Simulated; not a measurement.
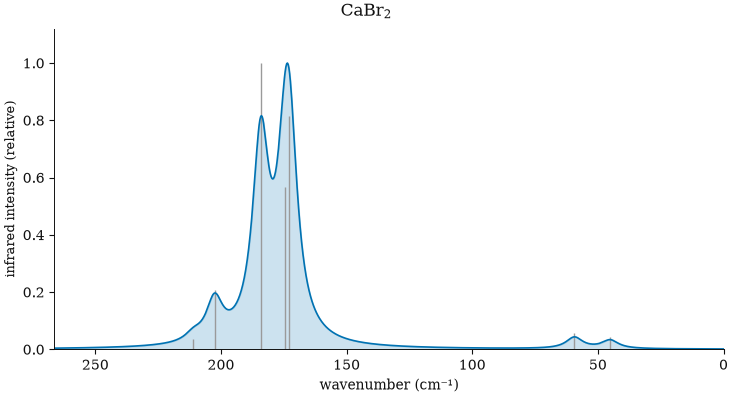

Plotted: infrared spectrum of the zone-centre phonons for CaBr₂, space group Pnnm (No. 58). Lines are broadened by Lorentzians of 8 cm⁻¹ full width; the spectrum is scaled to its strongest line. These are zero-field (TO) frequencies; inactive modes don't show.

Starting cell:
```
CELL_PARAMETERS angstrom
6.50416 0.00000 0.00000
0.00000 6.84403 0.00000
0.00000 0.00000 4.29721
ATOMIC_POSITIONS crystal
Ca 0.00000 0.00000 0.00000
Ca 0.50000 0.50000 0.50000
Br 0.26019 0.34177 0.00000
Br 0.73981 0.65823 0.00000
Br 0.76019 0.15823 0.50000
Br 0.23981 0.84177 0.50000
```

How it was computed, with an electronic-structure code: perturbation theory at the zone centre of a relaxed insulator, optical modes (intensities summed over a level), dielectric tensors and Born charges, a negative frequency is imaginary, spin-unpolarised plane waves. Level: PBEsol.

periodic directions 3; potentials PAW; wave cutoff 420 eV; k mesh 4×4×6.

Q: Which are the strongest infrared lines?

A: The strongest infrared line is at 184.2 cm⁻¹, followed by 172.8 (82 % of it), 174.5 (57 % of it) and 202.6 (21 % of it).

The computed values:

```json
{"frequency (cm⁻¹)": "36.9", "infrared ((debye/Å)²/amu)": "0"}
{"frequency (cm⁻¹)": "45.1", "infrared ((debye/Å)²/amu)": "0.408"}
{"frequency (cm⁻¹)": "50.1", "infrared ((debye/Å)²/amu)": "0"}
{"frequency (cm⁻¹)": "59.4", "infrared ((debye/Å)²/amu)": "0.547"}
{"frequency (cm⁻¹)": "67.5", "infrared ((debye/Å)²/amu)": "0"}
{"frequency (cm⁻¹)": "95.3", "infrared ((debye/Å)²/amu)": "0"}
{"frequency (cm⁻¹)": "96.3", "infrared ((debye/Å)²/amu)": "0"}
{"frequency (cm⁻¹)": "126.0", "infrared ((debye/Å)²/amu)": "0"}
{"frequency (cm⁻¹)": "151.5", "infrared ((debye/Å)²/amu)": "0"}
{"frequency (cm⁻¹)": "172.8", "infrared ((debye/Å)²/amu)": "7.79"}
{"frequency (cm⁻¹)": "174.5", "infrared ((debye/Å)²/amu)": "5.4"}
{"frequency (cm⁻¹)": "183.1", "infrared ((debye/Å)²/amu)": "0"}
{"frequency (cm⁻¹)": "184.2", "infrared ((debye/Å)²/amu)": "9.54"}
{"frequency (cm⁻¹)": "202.6", "infrared ((debye/Å)²/amu)": "1.98"}
{"frequency (cm⁻¹)": "211.0", "infrared ((debye/Å)²/amu)": "0.353"}
```

Cost: the PBEsol phonon run behind this needed 2 min of wall time on 2 threads of AMD EPYC 7R13 (Zen 3), with a peak memory of 1.9 GiB. Launch command: `dft run input.yaml --threads 2 --pin off --max-ram 20275MiB --backend cpu --events-out ev --progress --plain --runs-dir out`. The host was shared, so the time is rough. The program was a development build.
